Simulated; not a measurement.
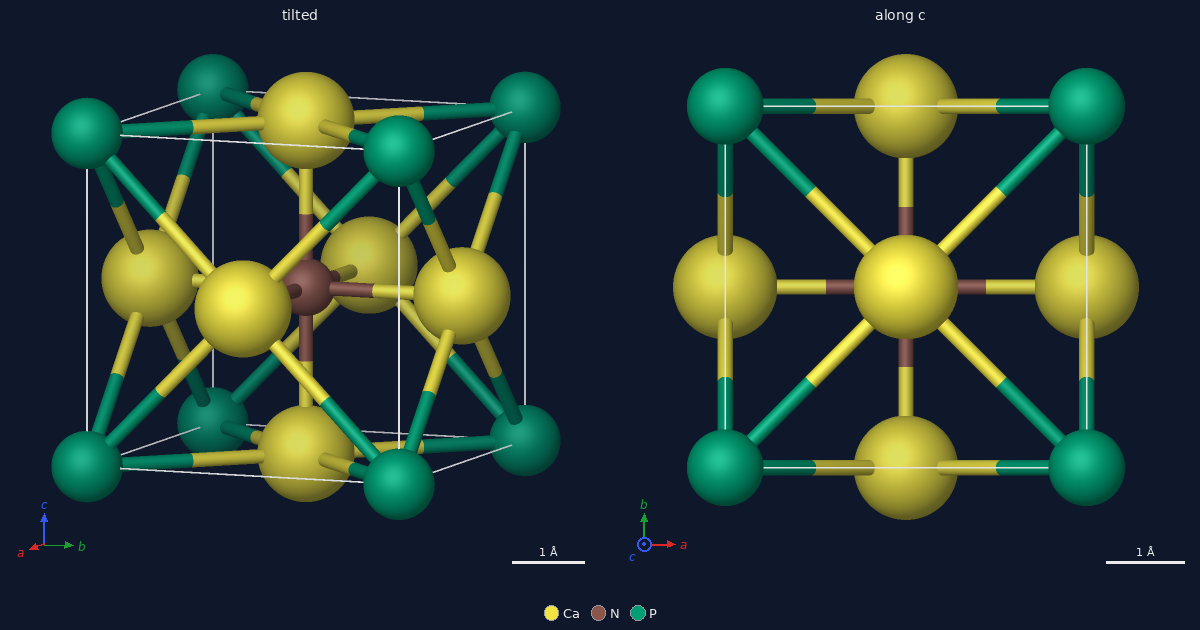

We look at a ball-and-stick model of the crystal slightly off an axis and along the c axis. The conventional unit cell is drawn as a box. Cell: a = 4.69 Å, b = 4.69 Å, c = 4.69 Å, α = 90.00°, β = 90.00°, γ = 90.00°.

The geometry is that of a structure as deposited in the Crystallography Open Database, scaled to 97.4 % of the listed volume, without relaxation. It went into a calculation with the program.

### Give a description of the structure.

The formula is Ca₃PN. The structure has Pm-3m (No. 221) symmetry and a primitive cubic lattice. The structure is of the kind named cubic antiperovskite. The cell comprises 1 formula unit: 3 Ca, 1 P, 1 N. The Ca atoms are each bonded to four P and two N in a distorted octahedral arrangement (about 3.3 Å to P, 2.3 Å to N). N bonds to six Ca in an octahedral arrangement at about 2.3 Å. The P atoms are each bonded to twelve Ca in a cuboctahedral arrangement at about 3.3 Å. The bonds build a three-dimensional framework.

Calculation details: unnamed code, DFT, PAW plane waves, PBE; wavefunction cutoff 420 eV, k-grid 6×6×6, Gaussian smearing of 0.052 eV, no spin polarisation.

### Classify it as metallic or gapped, with the value.

A semiconductor at this level, with a gap of 0.79 eV on the k-mesh.

### State the Bader charges by element.

Ca +1.34 e; P -2.06 e; N -1.96 e.

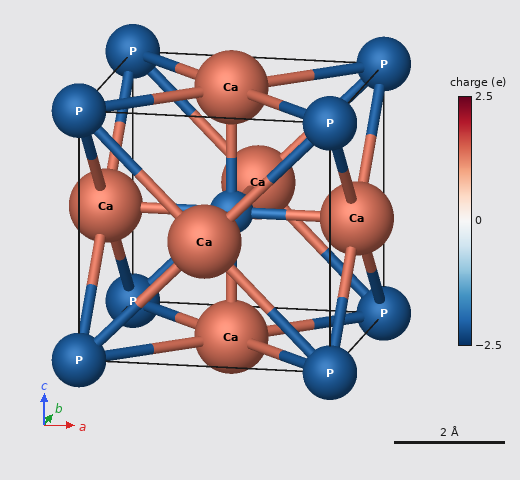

The atoms coloured by those charges. The run's cell of 5 atoms is drawn.

### Can this geometry be taken as optimised?

No. All forces vanish to within 0.01 eV/Å. The pressure is 1.3 GPa, so the cell would expand.

The run behind this (5 atoms in its input) took 22 s on one thread (processor not recorded). The program was a development build.
